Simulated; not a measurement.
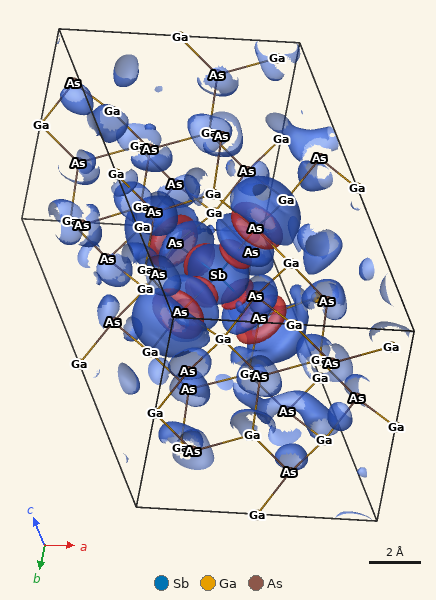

Figure. Sb on a gallium site in GaAs (48-site supercell, charge +1 at the neutral defect's positions). Change of density from the neutral defect, for each electron removed, positive where density is lost: blue surfaces at +0.002 and red ones at −0.002 1/Å³, in the supercell (defect at the centre) seen at an oblique angle (the regions close to the nuclei are left out). Cores are masked to 0.9 Å (Sb), 0.8 Å (Ga) and 0.8 Å (As).

Host space group P6_3mc; k mesh 2×2×2, Gaussian smearing of 0.05 eV; spin-polarised; the charge is compensated by a uniform background, with no correction for the cell's size. The host cell comes from a database of computed structures, not from a measurement. The defect started at one place with small seeded moments; other sites and spin states weren't tried.

These are results of DFT PBE, scalar-relativistic, plane waves, PAW, not measurements.

In a PAW calculation such maps are meaningful between the atoms, not at the nuclei.

### Does the defect hold the charge?

The map is the change of the whole density, so it holds the host's screening as well as the carrier: about 15 % of it stands above the even share that like atoms far from the site hold, and about 25 % lies on the five atoms within 2.8 Å of the site, out of 48. The largest shares are on four As atoms 2.7 Å from the site (25 % together).
- Shares are sums over atomic cells sized by the Bader volumes.
- Neither charge state keeps a moment in this calculation; in the one with an odd electron count both spins share partly filled bands, which isn't shown to be the ground state.
- The charged cell has no gap at its Fermi level and the moment changes by less than the charge: the charge is exchanged largely with partly filled bands or levels, so in this small cell it isn't a clean charge state of the defect, whatever the isolated defect does.
- The neutral cell has no gap at its Fermi level: its highest electrons sit in a partly filled band, so moments needn't be whole; PBE's narrow gaps, its spreading of carriers and the small cell can add to this.

Run times: 5 min (charged defect), 29 s (perfect supercell) and 5.9 min (neutral defect), on 8 threads of Arm Neoverse V1 (shared host).
